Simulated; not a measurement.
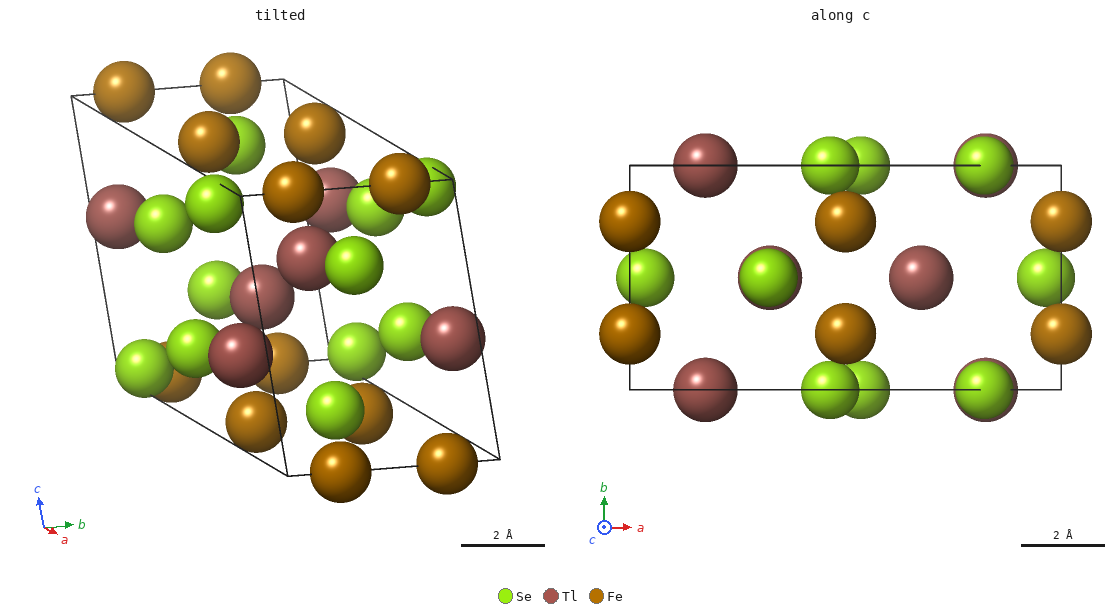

Crystal structure, spheres-only style, seen slightly off an axis and along the c axis. The parallelepiped is the conventional unit cell.

Edges and angles: a = 11.91 Å, b = 5.46 Å, c = 7.07 Å, α = 90.00°, β = 118.16°, γ = 90.00°.

Q: Find the formula by counting the atoms in the cell.

A: TlFeSe2. The cell holds 4 Tl, 4 Fe, 8 Se, counting shared atoms by their share.

Q: What are the crystal system and the lattice centring?

A: Base-centred monoclinic.

Q: State the space group and its number.

A: C2/m (No. 12), with Se on 4i, Tl on 4i, Fe on 4g and Se on 4i.

Provenance: a structure as deposited in the Crystallography Open Database, scaled to 98.5 % of the listed volume; not relaxed. A calculation with the program used it as input.

Timing: the run behind this (8 atoms in its input) took 3.6 min of wall time on 4 threads (processor not recorded). The program was a development build.
